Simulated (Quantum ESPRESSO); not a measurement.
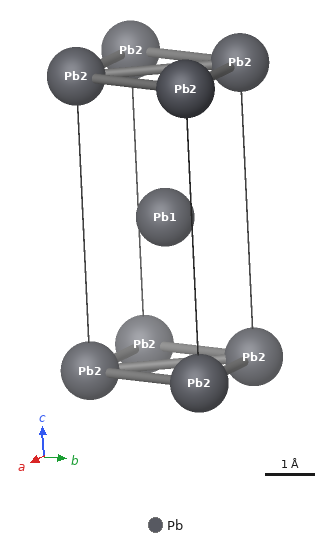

**Figure 1.** The input geometry (ball-and-stick view of the cell of the calculation, seen slightly off an axis; atoms are numbered from 1 in the order of the input). An atom can appear more than once, as a periodic image.

## Fields calculation, with input and output: Pb

System: Pb (P-1, 2 atoms in the cell).
Method: Kohn-Sham DFT of a periodic cell, PBEsol with D3, GBRV 1.5 LDA, no spin polarisation (Quantum ESPRESSO 7.5).

The structure derives from an entry of the Crystallography Open Database.

What the program printed:
```
This program is part of the open-source Quantum ESPRESSO suite
     for quantum simulation of materials; please cite
         "P. Giannozzi et al., J. Phys.:Condens. Matter 21 395502 (2009);
         "P. Giannozzi et al., J. Phys.:Condens. Matter 29 465901 (2017);
         "P. Giannozzi et al., J. Chem. Phys. 152 154105 (2020);
          URL
     in publications or presentations arising from this work. More details at

     IMPORTANT: XC functional enforced from input :
     Exchange-correlation= PBESOL
                           (   1   4  10   8   0   0   0)
     Any further DFT definition will be discarded
     Please, verify this is what you really want

     Message from routine setup:
     using ibrav=0 with symmetry is DISCOURAGED, use correct ibrav instead

     G-vector sticks info
     --------------------
     sticks:   dense  smooth     PW     G-vecs:    dense   smooth      PW
     Sum         979     483    155                46229    16329    2989

     Using Slab Decomposition

     bravais-lattice index     =            0
     lattice parameter (alat)  =       6.0576  a.u.
     unit-cell volume          =     400.6101 (a.u.)^3
     number of atoms/cell      =            2
     number of atomic types    =            1
     number of electrons       =        28.00
     number of Kohn-Sham states=           21
     kinetic-energy cutoff     =      45.0000  Ry
     charge density cutoff     =     360.0000  Ry
     scf convergence threshold =      4.0E-10
     mixing beta               =       0.5000
     number of iterations used =            8  plain     mixing
     Exchange-correlation= PBESOL
                           (   1   4  10   8   0   0   0)

     celldm(1)=   6.057637  celldm(2)=   0.000000  celldm(3)=   0.000000
     celldm(4)=   0.000000  celldm(5)=   0.000000  celldm(6)=   0.000000

     crystal axes: (cart. coord. in units of alat)
               a(1) = (  -0.033781  -0.747203  -0.663737 )
               a(2) = (  -0.798098  -0.017774  -0.679744 )
               a(3) = (   0.925703   0.922828  -1.469318 )

     reciprocal axes: (cart. coord. in units 2 pi/alat)
               b(1) = (  0.362550 -0.999812 -0.399533 )
               b(2) = ( -0.949039  0.368463 -0.366496 )
               b(3) = (  0.275274  0.281186 -0.330556 )

     PseudoPot. # 1 for Pb read from file:
     pb_lda_v1.uspp.F.UPF
     Pseudo is Ultrasoft + core correction, Zval = 14.0
     Generated by new atomic code, or converted to UPF format
     Using radial grid of  899 points,  6 beta functions with:
                l(1) =   0
                l(2) =   0
                l(3) =   1
                l(4) =   1
                l(5) =   2
                l(6) =   2
     Q(r) pseudized with  6 coefficients,  rinner =    1.000   1.000   1.000
                                                       1.000   1.000

     atomic species   valence    mass     pseudopotential
     Pb               14.00   207.20000     Pb( 1.00)

      2 Sym. Ops., with inversion, found ( 1 have fractional translation)

   Cartesian axes

     site n.     atom                  positions (alat units)
         1        Pb     tau(   1) = (   0.0450017   0.0772370  -1.4066747  )
         2        Pb     tau(   2) = (  -0.8299680  -0.7632886  -1.3432055  )

     --------------------------------------------
     DFT-D3 Dispersion Correction (3-body terms):
     --------------------------------------------
       Reference C6 values for interpolation:

         atom   Coordination number   C6
         Pb         0.000          1477.63
         Pb         0.938          1266.00
         Pb         1.936          1088.91
         Pb         2.908          1048.37
         Pb         3.910           910.57

       Values used:

         atom   Coordination number  R0_AB[au]  C6      C8
         Pb         5.912            4.041    910.57 144158.12
         Pb         5.912            4.041    910.57 144158.12

         Molecular C6 ( Ry / a.u.^6 ) =      3642.28

     number of k points=   203  Fermi-Dirac smearing, width (Ry)=  0.0018

     Number of k-points >= 100: set verbosity='high' to print them.

     Dense  grid:    46229 G-vectors     FFT dimensions: (  40,  40,  72)

     Smooth grid:    16329 G-vectors     FFT dimensions: (  30,  30,  54)

     Check: negative core charge=   -0.000002

     Initial potential from superposition of free atoms

     starting charge      27.9964, renormalised to      28.0000

     negative rho (up, down):  3.199E-02 0.000E+00
     Starting wfcs are   18 randomized atomic wfcs +    3 random wfcs

     Self-consistent Calculation

     iteration #  1     ecut=    45.00 Ry     beta= 0.50
     Davidson diagonalization with overlap
     ethr =  1.00E-02,  avg # of iterations =  4.0

     Threshold (ethr) on eigenvalues was too large:
     Diagonalizing with lowered threshold

     Davidson diagonalization with overlap
     c_bands:  1 eigenvalues not converged
     c_bands:  1 eigenvalues not converged
     c_bands:  1 eigenvalues not converged
     c_bands:  1 eigenvalues not converged
     c_bands:  3 eigenvalues not converged
     c_bands:  2 eigenvalues not converged
     ethr =  1.46E-05,  avg # of iterations =  7.8

     negative rho (up, down):  3.237E-02 0.000E+00

     total energy              =    -328.29950529 Ry
     estimated scf accuracy    <       0.00426898 Ry

     iteration #  2     ecut=    45.00 Ry     beta= 0.50
     Davidson diagonalization with overlap
     ethr =  1.52E-05,  avg # of iterations =  1.2

     negative rho (up, down):  3.280E-02 0.000E+00

     total energy              =    -328.29979130 Ry
     estimated scf accuracy    <       0.00051175 Ry

     iteration #  3     ecut=    45.00 Ry     beta= 0.50
     Davidson diagonalization with overlap
     c_bands:  1 eigenvalues not converged
     c_bands:  1 eigenvalues not converged
     c_bands:  2 eigenvalues not converged
     c_bands:  1 eigenvalues not converged
     c_bands:  1 eigenvalues not converged
     c_bands:  1 eigenvalues not converged
     c_bands:  1 eigenvalues not converged
     c_bands:  2 eigenvalues not converged
     c_bands:  2 eigenvalues not converged
     c_bands:  2 eigenvalues not converged
     ethr =  1.83E-06,  avg # of iterations = 12.6

     negative rho (up, down):  3.328E-02 0.000E+00

     total energy              =    -328.29988507 Ry
     estimated scf accuracy    <       0.00004374 Ry

     iteration #  4     ecut=    45.00 Ry     beta= 0.50
     Davidson diagonalization with overlap
     ethr =  1.56E-07,  avg # of iterations =  3.6

     negative rho (up, down):  3.341E-02 0.000E+00

     total energy              =    -328.29988840 Ry
     estimated scf accuracy    <       0.00000589 Ry

     iteration #  5     ecut=    45.00 Ry     beta= 0.50
     Davidson diagonalization with overlap
     ethr =  2.10E-08,  avg # of iterations =  2.4

     negative rho (up, down):  3.348E-02 0.000E+00

     total energy              =    -328.29988960 Ry
     estimated scf accuracy    <       0.00000093 Ry

     iteration #  6     ecut=    45.00 Ry     beta= 0.50
     Davidson diagonalization with overlap
     ethr =  3.32E-09,  avg # of iterations =  2.8

     negative rho (up, down):  3.349E-02 0.000E+00

     total energy              =    -328.29988976 Ry
     estimated scf accuracy    <          7.2E-09 Ry

     iteration #  7     ecut=    45.00 Ry     beta= 0.50
     Davidson diagonalization with overlap
     ethr =  2.57E-11,  avg # of iterations =  4.6

     negative rho (up, down):  3.349E-02 0.000E+00

     total energy              =    -328.29988978 Ry
     estimated scf accuracy    <          1.7E-09 Ry

     iteration #  8     ecut=    45.00 Ry     beta= 0.50
     Davidson diagonalization with overlap
     ethr =  6.11E-12,  avg # of iterations =  2.2

     negative rho (up, down):  3.349E-02 0.000E+00

     End of self-consistent calculation

     Number of k-points >= 100: set verbosity='high' to print the bands.

     the Fermi energy is    11.4516 ev

!    total energy              =    -328.29988978 Ry
     estimated scf accuracy    <          1.8E-10 Ry
     smearing contrib. (-TS)   =      -0.00020478 Ry
     internal energy E=F+TS    =    -328.29968500 Ry

     The total energy is F=E-TS. E is the sum of the following terms:
     one-electron contribution =     -61.34220622 Ry
     hartree contribution      =      52.39085225 Ry
     xc contribution           =    -126.53875540 Ry
     ewald contribution        =    -192.78315260 Ry
     DFT-D3 Dispersion         =      -0.02642304 Ry

     convergence has been achieved in   8 iterations

     negative rho (up, down):  3.349E-02 0.000E+00

     Forces acting on atoms (cartesian axes, Ry/au):

     atom    1 type  1   force =     0.00014908    0.00015387   -0.00020738
     atom    2 type  1   force =    -0.00014908   -0.00015387    0.00020738

     Total force =     0.000422     Total SCF correction =     0.000027

     Computing stress (Cartesian axis) and pressure

     negative rho (up, down):  3.349E-02 0.000E+00
          total   stress  (Ry/bohr**3)                   (kbar)     P=        1.38
  -0.00002577  -0.00012806   0.00013980           -3.79      -18.84       20.57
  -0.00012806   0.00003315   0.00021570          -18.84        4.88       31.73
   0.00013980   0.00021570   0.00002069           20.57       31.73        3.04

=------------------------------------------------------------------------------=
   JOB DONE.
=------------------------------------------------------------------------------=
```

File pp_density.out:
```
This program is part of the open-source Quantum ESPRESSO suite
     for quantum simulation of materials; please cite
         "P. Giannozzi et al., J. Phys.:Condens. Matter 21 395502 (2009);
         "P. Giannozzi et al., J. Phys.:Condens. Matter 29 465901 (2017);
         "P. Giannozzi et al., J. Chem. Phys. 152 154105 (2020);
          URL
     in publications or presentations arising from this work. More details at

     ./tmp/pwscf.save/

     IMPORTANT: XC functional enforced from input :
     Exchange-correlation= PBESOL
                           (   1   4  10   8   0   0   0)
     Any further DFT definition will be discarded
     Please, verify this is what you really want

     G-vector sticks info
     --------------------
     sticks:   dense  smooth     PW     G-vecs:    dense   smooth      PW
     Sum         979     483    155                46229    16329    2989

     Using Slab Decomposition

     Check: negative core charge=   -0.000002

     negative rho (up, down):  3.349E-02 0.000E+00

     Calling punch_plot, plot_num =   0
     Writing data to file  density.dat
     Reading data from file  density.dat

     Writing data to be plotted to file density.cube
     Plot Type: 3D                     Output format: Gaussian cube

=------------------------------------------------------------------------------=
   JOB DONE.
=------------------------------------------------------------------------------=
```

File pp_potential_ks.out:
```
This program is part of the open-source Quantum ESPRESSO suite
     for quantum simulation of materials; please cite
         "P. Giannozzi et al., J. Phys.:Condens. Matter 21 395502 (2009);
         "P. Giannozzi et al., J. Phys.:Condens. Matter 29 465901 (2017);
         "P. Giannozzi et al., J. Chem. Phys. 152 154105 (2020);
          URL
     in publications or presentations arising from this work. More details at

     ./tmp/pwscf.save/

     IMPORTANT: XC functional enforced from input :
     Exchange-correlation= PBESOL
                           (   1   4  10   8   0   0   0)
     Any further DFT definition will be discarded
     Please, verify this is what you really want

     G-vector sticks info
     --------------------
     sticks:   dense  smooth     PW     G-vecs:    dense   smooth      PW
     Sum         979     483    155                46229    16329    2989

     Using Slab Decomposition

     Check: negative core charge=   -0.000002

     negative rho (up, down):  3.349E-02 0.000E+00

     Calling punch_plot, plot_num =   1
     Writing data to file  potential_ks.dat
     Reading data from file  potential_ks.dat

     Writing data to be plotted to file potential_ks.cube
     Plot Type: 3D                     Output format: Gaussian cube

=------------------------------------------------------------------------------=
   JOB DONE.
=------------------------------------------------------------------------------=
```

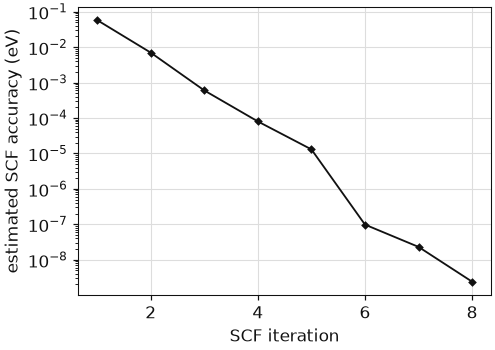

**Figure 2.** Convergence of the self-consistent field: estimated SCF accuracy against the iteration. The field takes 8 iterations in all.

This output came from the following input.

The input:
```
&CONTROL
  calculation = 'scf'
  prefix = 'pwscf'
  outdir = './tmp'
  pseudo_dir = './pseudo'
  tprnfor = .true.
  tstress = .true.
  disk_io = 'low'
/
&SYSTEM
  ibrav = 0
  nat = 2
  ntyp = 1
  ecutwfc = 45
  ecutrho = 360
  nbnd = 21
  input_dft = 'pbesol'
  occupations = 'smearing'
  smearing = 'fd'
  degauss = 0.00183747
  vdw_corr = 'grimme-d3'
  dftd3_version = 3
/
&ELECTRONS
  conv_thr = 4d-10
  electron_maxstep = 120
  mixing_beta = 0.5
  diago_david_ndim = 3
/
ATOMIC_SPECIES
Pb   207.2000 pb_lda_v1.uspp.F.UPF
CELL_PARAMETERS angstrom
  -0.1082865100   -2.3952060500   -2.1276514000
  -2.5583525800   -0.0569762500   -2.1789616600
   2.9673983600    2.9581826100   -4.7099928500
ATOMIC_POSITIONS crystal
Pb     0.5011053600    0.5012917800    0.4990903800
Pb     0.9988946400    0.9987082200    0.0009096200
K_POINTS automatic
9 9 5 0 0 0
```

File pp_density.in:
```
&INPUTPP
  prefix = 'pwscf'
  outdir = './tmp'
  filplot = 'density.dat'
  plot_num = 0
/
&PLOT
  nfile = 1
  filepp(1) = 'density.dat'
  iflag = 3
  output_format = 6
  fileout = 'density.cube'
/
```

File pp_potential.in:
```
&INPUTPP
  prefix = 'pwscf'
  outdir = './tmp'
  filplot = 'potential.dat'
  plot_num = 11
/
&PLOT
  nfile = 1
  filepp(1) = 'potential.dat'
  iflag = 3
  output_format = 6
  fileout = 'potential.cube'
/
```

File pp_potential_ks.in:
```
&INPUTPP
  prefix = 'pwscf'
  outdir = './tmp'
  filplot = 'potential_ks.dat'
  plot_num = 1
/
&PLOT
  nfile = 1
  filepp(1) = 'potential_ks.dat'
  iflag = 3
  output_format = 6
  fileout = 'potential_ks.cube'
/
```

Command:
```bash
OMP_NUM_THREADS=1 pw.x -in pw.in > pw.out
OMP_NUM_THREADS=1 pp.x -in pp_density.in > pp_density.out
OMP_NUM_THREADS=1 pp.x -in pp_potential.in > pp_potential.out
OMP_NUM_THREADS=1 pp.x -in pp_potential_ks.in > pp_potential_ks.out
```

Summary:

```csv
quantity,value
outcome,converged
space group (tolerance 0.01 Å),P-1 (2)
electrons treated,28
free energy,−4466.7476 eV
Fermi energy,11.452 eV
gap on the k-point mesh,none (metallic)
pressure,0.14 GPa
largest force (length of the vector),0.008 eV/Å
hardware,"1 thread of Intel Xeon (Sapphire Rapids), 16 GiB of memory available, shared host"
wall time,2 min
peak memory,0.33 GiB
```

Notes:

Settings noted for this run: width set to 0.025 (from 0.1); diago_david_ndim set to 3. Further notes kept with the run: potentials made for another functional. Notes on the run: negative rho. Points of doubt noted for this run: potentials made for another functional. Spin–orbit coupling is left out, which matters for Pb.
